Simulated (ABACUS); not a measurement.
# Electronic-structure run, with input and output: PbS (part 3 of 3)

PbS (Cmcm, 4 atoms in the cell); Kohn-Sham DFT of a periodic cell, PBE, spin-orbit coupling, PseudoDojo NC FR 0.4 PBE stringent, no spin polarisation (ABACUS 3.10.1); cutoff 1360.57 eV, 4×4×4 k-mesh, fermi-dirac of 0.05 eV. The structure derives from a Materials Project entry.

Geometry of the input (Å; fractional positions):
```
6.3421  0.0000  0.0000
-4.9778  3.9298  0.0000
0.0000  0.0000  4.2793
Pb 0.1306  0.8694  0.2500
Pb 0.8694  0.1306  0.7500
S  0.3548  0.6452  0.2500
S  0.6452  0.3548  0.7500
```

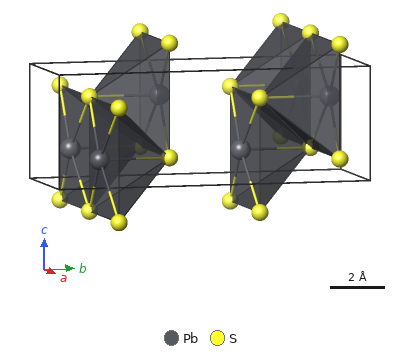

**Figure 1.** The structure (polyhedral view of the cell 2 times as large as that of the calculation, set on its symmetry axes, seen slightly off an axis; polyhedra are completed across the faces of the cell).

Log, continued:
```
      45        6.82393      0.0156250
      46        6.82393      0.0156250
      47        6.86105      0.0156250
      48        6.86105      0.0156250
      49        7.58155      0.0156250
      50        7.58155      0.0156250
      51        7.75671      0.0156250
      52        7.75671      0.0156250
      53        8.56626      0.0156250
      54        8.56626      0.0156250
      55        8.58038      0.0156250
      56        8.58038      0.0156250
      57        10.4016    5.11778e-11
      58        10.4016    5.11778e-11
      59        10.5510    2.58116e-12
      60        10.5510    2.58116e-12
      61        11.4977    1.54410e-20
      62        11.4977    1.54410e-20
      63        12.0960    9.81142e-26
      64        12.0960    9.81142e-26
      65        12.1632    2.55984e-26
      66        12.1632    2.55984e-26
      67        14.6522    6.14499e-48
      68        14.6522    6.14499e-48
      69        17.6969    2.20397e-74
      70        17.6969    2.20397e-74
      71        19.1706    3.49049e-87
      72        19.1706    3.49049e-87
      73        19.3909    4.25706e-89
      74        19.3909    4.25706e-89
      75        19.4068    3.09629e-89
      76        19.4068    3.09629e-89
      77        19.6773        0.00000
      78        19.6773        0.00000
      79        20.8916        0.00000
      80        20.8916        0.00000

 4/64 kpoint (Cartesian) = 0.11826 0.14979 0.0000 (3013 pws)
       1       -130.048      0.0156250
       2       -130.048      0.0156250
       3       -130.048      0.0156250
       4       -130.048      0.0156250
       5       -87.1729      0.0156250
       6       -87.1729      0.0156250
       7       -87.1196      0.0156250
       8       -87.1196      0.0156250
       9       -65.8174      0.0156250
      10       -65.8174      0.0156250
      11       -65.8081      0.0156250
      12       -65.8081      0.0156250
      13       -65.8060      0.0156250
      14       -65.8060      0.0156250
      15       -65.7874      0.0156250
      16       -65.7874      0.0156250
      17       -8.89984      0.0156250
      18       -8.89984      0.0156250
      19       -8.89260      0.0156250
      20       -8.89260      0.0156250
      21       -8.88625      0.0156250
      22       -8.88625      0.0156250
      23       -8.88272      0.0156250
      24       -8.88272      0.0156250
      25       -6.41927      0.0156250
      26       -6.41927      0.0156250
      27       -6.37021      0.0156250
      28       -6.37021      0.0156250
      29       -6.34310      0.0156250
      30       -6.34310      0.0156250
      31       -6.34149      0.0156250
      32       -6.34149      0.0156250
      33       -6.33339      0.0156250
      34       -6.33339      0.0156250
      35       -6.29571      0.0156250
      36       -6.29571      0.0156250
      37       -3.67582      0.0156250
      38       -3.67582      0.0156250
      39       -2.31018      0.0156250
      40       -2.31018      0.0156250
      41        1.42246      0.0156250
      42        1.42246      0.0156250
      43        2.21484      0.0156250
      44        2.21484      0.0156250
      45        5.32569      0.0156250
      46        5.32569      0.0156250
      47        6.52158      0.0156250
      48        6.52158      0.0156250
      49        7.07531      0.0156250
      50        7.07531      0.0156250
      51        7.72284      0.0156250
      52        7.72284      0.0156250
      53        8.08733      0.0156250
      54        8.08733      0.0156250
      55        8.47337      0.0156250
      56        8.47337      0.0156250
      57        11.1182    3.05669e-17
      58        11.1182    3.05669e-17
      59        12.2200    8.22479e-27
      60        12.2200    8.22479e-27
      61        12.8339    3.82489e-32
      62        12.8339    3.82489e-32
      63        13.2849    4.62581e-36
      64        13.2849    4.62581e-36
      65        13.7261    6.80628e-40
      66        13.7261    6.80628e-40
      67        14.9466    1.70480e-50
      68        14.9466    1.70480e-50
      69        16.4729    9.43781e-64
      70        16.4729    9.43781e-64
      71        17.2541    1.54410e-70
      72        17.2541    1.54410e-70
      73        17.6337    7.79605e-74
      74        17.6337    7.79605e-74
      75        17.8090    2.34075e-75
      76        17.8090    2.34075e-75
      77        19.5032        0.00000
      78        19.5032        0.00000
      79        20.9826        0.00000
      80        20.9826        0.00000

 5/64 kpoint (Cartesian) = 0.0000 0.063616 0.0000 (3034 pws)
       1       -130.048      0.0156250
       2       -130.048      0.0156250
       3       -130.048      0.0156250
       4       -130.048      0.0156250
       5       -87.1729      0.0156250
       6       -87.1729      0.0156250
       7       -87.1196      0.0156250
       8       -87.1196      0.0156250
       9       -65.8174      0.0156250
      10       -65.8174      0.0156250
      11       -65.8081      0.0156250
      12       -65.8081      0.0156250
      13       -65.8060      0.0156250
      14       -65.8060      0.0156250
      15       -65.7874      0.0156250
      16       -65.7874      0.0156250
      17       -8.89984      0.0156250
      18       -8.89984      0.0156250
      19       -8.89260      0.0156250
      20       -8.89260      0.0156250
      21       -8.88625      0.0156250
      22       -8.88625      0.0156250
      23       -8.88272      0.0156250
      24       -8.88272      0.0156250
      25       -6.41927      0.0156250
      26       -6.41927      0.0156250
      27       -6.37021      0.0156250
      28       -6.37021      0.0156250
      29       -6.34310      0.0156250
      30       -6.34310      0.0156250
      31       -6.34149      0.0156250
      32       -6.34149      0.0156250
      33       -6.33339      0.0156250
      34       -6.33339      0.0156250
      35       -6.29571      0.0156250
      36       -6.29571      0.0156250
      37       -3.67582      0.0156250
      38       -3.67582      0.0156250
      39       -2.31018      0.0156250
      40       -2.31018      0.0156250
      41        1.42246      0.0156250
      42        1.42246      0.0156250
      43        2.21484      0.0156250
      44        2.21484      0.0156250
      45        5.32569      0.0156250
      46        5.32569      0.0156250
      47        6.52158      0.0156250
      48        6.52158      0.0156250
      49        7.07531      0.0156250
      50        7.07531      0.0156250
      51        7.72284      0.0156250
      52        7.72284      0.0156250
      53        8.08733      0.0156250
      54        8.08733      0.0156250
      55        8.47337      0.0156250
      56        8.47337      0.0156250
      57        11.1182    3.05669e-17
      58        11.1182    3.05669e-17
      59        12.2200    8.22479e-27
      60        12.2200    8.22479e-27
      61        12.8339    3.82489e-32
      62        12.8339    3.82489e-32
      63        13.2849    4.62581e-36
      64        13.2849    4.62581e-36
      65        13.7261    6.80628e-40
      66        13.7261    6.80628e-40
      67        14.9466    1.70480e-50
      68        14.9466    1.70480e-50
      69        16.4729    9.43781e-64
      70        16.4729    9.43781e-64
      71        17.2541    1.54410e-70
      72        17.2541    1.54410e-70
      73        17.6337    7.79605e-74
      74        17.6337    7.79605e-74
      75        17.8090    2.34075e-75
      76        17.8090    2.34075e-75
      77        19.5032        0.00000
      78        19.5032        0.00000
      79        20.9826        0.00000
      80        20.9826        0.00000

 6/64 kpoint (Cartesian) = 0.039419 0.11355 0.0000 (3034 pws)
       1       -130.048      0.0156250
       2       -130.048      0.0156250
       3       -130.048      0.0156250
       4       -130.048      0.0156250
       5       -87.1769      0.0156250
       6       -87.1769      0.0156250
       7       -87.1442      0.0156250
       8       -87.1442      0.0156250
       9       -65.8193      0.0156250
      10       -65.8193      0.0156250
      11       -65.8155      0.0156250
      12       -65.8155      0.0156250
      13       -65.8063      0.0156250
      14       -65.8063      0.0156250
      15       -65.7926      0.0156250
      16       -65.7926      0.0156250
      17       -8.90072      0.0156250
      18       -8.90072      0.0156250
      19       -8.89204      0.0156250
      20       -8.89204      0.0156250
      21       -8.88169      0.0156250
      22       -8.88169      0.0156250
      23       -8.87836      0.0156250
      24       -8.87836      0.0156250
      25       -6.39701      0.0156250
      26       -6.39701      0.0156250
      27       -6.37991      0.0156250
      28       -6.37991      0.0156250
      29       -6.34599      0.0156250
      30       -6.34599      0.0156250
      31       -6.32913      0.0156250
      32       -6.32913      0.0156250
      33       -6.32475      0.0156250
      34       -6.32475      0.0156250
      35       -6.30815      0.0156250
      36       -6.30815      0.0156250
      37       -2.87883      0.0156250
      38       -2.87883      0.0156250
      39       -2.72343      0.0156250
      40       -2.72343      0.0156250
      41       0.727815      0.0156250
      42       0.727815      0.0156250
      43        1.55377      0.0156250
      44        1.55377      0.0156250
      45        6.23593      0.0156250
      46        6.23593      0.0156250
      47        7.56524      0.0156250
      48        7.56524      0.0156250
      49        7.66050      0.0156250
      50        7.66050      0.0156250
      51        7.77657      0.0156250
      52        7.77657      0.0156250
      53        8.51898      0.0156250
      54        8.51898      0.0156250
      55        8.55421      0.0156250
      56        8.55421      0.0156250
      57        10.1380    9.97587e-09
      58        10.1380    9.97587e-09
      59        10.6551    3.21299e-13
      60        10.6551    3.21299e-13
      61        11.3968    1.16115e-19
      62        11.3968    1.16115e-19
      63        11.7872    4.71803e-23
      64        11.7872    4.71803e-23
      65        12.4056    2.00697e-28
      66        12.4056    2.00697e-28
      67        15.0858    1.05432e-51
      68        15.0858    1.05432e-51
      69        17.4280    4.77253e-72
      70        17.4280    4.77253e-72
      71        18.7574    1.35438e-83
      72        18.7574    1.35438e-83
      73        18.8090    4.82307e-84
      74        18.8090    4.82307e-84
      75        20.3245        0.00000
      76        20.3245        0.00000
      77        20.6598        0.00000
      78        20.6598        0.00000
      79        20.8384        0.00000
      80        20.8384        0.00000

[... levels at 58 further k points ...]

-------------------------------------------------------------------------------------------
       Total Magnetism (uB)                    x                    y                    z
-------------------------------------------------------------------------------------------
                        Pb1         0.0000000000         0.0000000000         0.0000000000
                        Pb2         0.0000000000         0.0000000000         0.0000000000
                         S1         0.0000000000         0.0000000000         0.0000000000
                         S2         0.0000000000         0.0000000000         0.0000000000
-------------------------------------------------------------------------------------------

-------------------------------------------------------------------------------------------
       Total Magnetism (uB)       Magnitude (uB)       Polar (degree)     Azimuth (degree)
-------------------------------------------------------------------------------------------
                        Pb1         0.0000000000                 -nan         0.0000000000
                        Pb2         0.0000000000                 -nan         0.0000000000
                         S1         0.0000000000                 -nan         0.0000000000
                         S2         0.0000000000                 -nan         0.0000000000
-------------------------------------------------------------------------------------------

 correction force for each atom along direction 1 is -1.01375e-14
 correction force for each atom along direction 2 is -9.96382e-15
 correction force for each atom along direction 3 is -5.14339e-15
------------------------------------------------------------------------------------------
 TOTAL-FORCE (eV/Angstrom)
------------------------------------------------------------------------------------------
                       Pb1        -0.1449304946         0.0503144111         0.0000000000
                       Pb2         0.1449304946        -0.0503144111         0.0000000000
                        S1         0.1509217359        -0.0523943449         0.0000000000
                        S2        -0.1509217359         0.0523943449         0.0000000000
------------------------------------------------------------------------------------------

----------------------------------------------------------------
 TOTAL-STRESS (KBAR)
----------------------------------------------------------------
        10.9256145170        -1.1691581978         0.0000000000
        -1.1691581978         7.9637464356         0.0000000000
         0.0000000000         0.0000000000         7.3343539705
----------------------------------------------------------------
 TOTAL-PRESSURE: 8.741238 KBAR

 --------------------------------------------
 !FINAL_ETOT_IS -12022.5887936432736751 eV
 --------------------------------------------
```

Standard output:
```
ABACUS v3.10.1

               Atomic-orbital Based Ab-initio Computation at UStc

%%%%%%%%%%%%%%%%%%%%%%%%%%%%%%%%%%%%%%%%%%%%%%%%%%%%%%%%%%%%%%%%%%%%%%%%%%%%%%%%%%%%%%%%%%%%%%%%%%%%%%%%%
 Warning: the number of valence electrons in pseudopotential > 4 for Pb: [Xe] 4f14 5d10 6s2 6p2
 Pseudopotentials with additional electrons can yield (more) accurate outcomes, but may be less efficient.
 If you're confident that your chosen pseudopotential is appropriate, you can safely ignore this warning.
%%%%%%%%%%%%%%%%%%%%%%%%%%%%%%%%%%%%%%%%%%%%%%%%%%%%%%%%%%%%%%%%%%%%%%%%%%%%%%%%%%%%%%%%%%%%%%%%%%%%%%%%%

 UNIFORM GRID DIM        : 80 * 80 * 54
 UNIFORM GRID DIM(BIG)   : 16 * 16 * 27
 ---------------------------------------------------------
 Self-consistent calculations for electrons
 ---------------------------------------------------------
 SPIN    KPOINTS         PROCESSORS  THREADS     NBASE
 4       64              4           4           140
 ---------------------------------------------------------
 Use Systematically Improvable Atomic bases
 ---------------------------------------------------------
 ELEMENT ORBITALS        NBASE       NATOM       XC
 Pb      3s3p2d-8au      22          2
 S       2s2p1d-7au      13          2
 ---------------------------------------------------------
 Initial plane wave basis and FFT box
 ---------------------------------------------------------
 -------------------------------------------
 SELF-CONSISTENT :
 -------------------------------------------
 START CHARGE      : atomic
 ITER     TMAGX      TMAGY      TMAGZ       AMAG        ETOT/eV          EDIFF/eV         DRHO
 GE1      1.96e-16  -4.43e-16  -1.60e-15   6.35e-15  -1.20221189e+04   0.00000000e+00   5.1418e-02
 GE2      4.92e-16   4.17e-17   1.37e-15   6.73e-15  -1.20225769e+04  -4.57989073e-01   1.7899e-02
 GE3     -1.06e-16  -2.79e-16  -1.43e-16   6.85e-15  -1.20225878e+04  -1.09009489e-02   1.0131e-02
 GE4     -3.71e-16   2.01e-16   1.05e-15   7.99e-15  -1.20225886e+04  -7.37915138e-04   9.4531e-04
 GE5     -4.36e-16  -3.02e-16  -9.62e-16   6.60e-15  -1.20225887e+04  -1.50465889e-04   5.2351e-04
 GE6      6.05e-16  -6.32e-17   1.11e-15   7.01e-15  -1.20225888e+04  -7.48065136e-05   1.0990e-04
 GE7      4.06e-16  -1.65e-17   8.02e-16   7.34e-15  -1.20225888e+04  -3.57671704e-07   2.4411e-05
 GE8     -3.53e-16   6.20e-16  -1.87e-15   6.72e-15  -1.20225888e+04  -4.49094655e-08   6.3298e-06
 GE9      2.17e-16  -7.20e-17  -1.48e-15   7.09e-15  -1.20225888e+04  -9.20184646e-09   1.8180e-06
 GE10     1.96e-16  -2.19e-16   3.39e-16   6.30e-15  -1.20225888e+04  -4.43928380e-10   6.2824e-07
 GE11    -5.25e-16  -2.31e-16   3.43e-15   7.23e-15  -1.20225888e+04  -3.74322885e-10   5.2260e-08
----------------------------------------------------------------
 TOTAL-STRESS (KBAR)
----------------------------------------------------------------
        10.9256145170        -1.1691581978         0.0000000000
        -1.1691581978         7.9637464356         0.0000000000
         0.0000000000         0.0000000000         7.3343539705
----------------------------------------------------------------
 TOTAL-PRESSURE: 8.741238 KBAR
```

Results in brief:

| quantity | value |
| --- | --- |
| outcome | converged |
| space group (tolerance 0.01 Å) | Cmcm (63) |
| electrons treated | 56 |
| free energy | −12022.5888 eV |
| Fermi energy of the self-consistent step | 9.425 eV |
| gap on the k-point mesh | 1.16 eV |
| pressure | 0.87 GPa |
| largest force (length of the vector) | 0.160 eV/Å |
| hardware | 4 threads of Intel Xeon (Sapphire Rapids), 16 GiB of memory available, shared host |

Notes:

Points of doubt noted for this run: home made orbitals.
